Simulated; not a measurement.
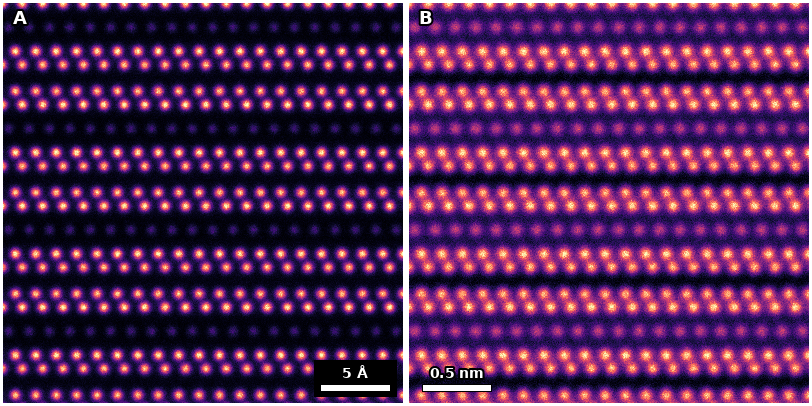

Two simulated images of the same area of CaCd2Sb2 (P-3m1, No. 164) along [310], with a probe of 0.60 Å. One is incoherent Z contrast (Z^1.7 per atom), the other the projected potential of neutral atoms blurred by the probe (iDPC-like, thin sample). Brightness is counted from the darkest point of the image. Shot noise was added. Structure: the geometry relaxed at fixed volume with the program, DFT r2SCAN, scalar-relativistic, plane waves, PAW.

> Which panel is which, and how can one tell?

A is the Z-contrast image and B the potential image. The columns of 1 Ca per repeat reach about 19 % of the brightest peak (1 Sb) in A but about 53 % in B, mainly since the potential grows much more slowly with atomic number.

The r2SCAN fixed-volume relaxation behind this (5 atoms in its input) needed 1.7 min of wall time on one thread (processor not recorded). The program was a development build.
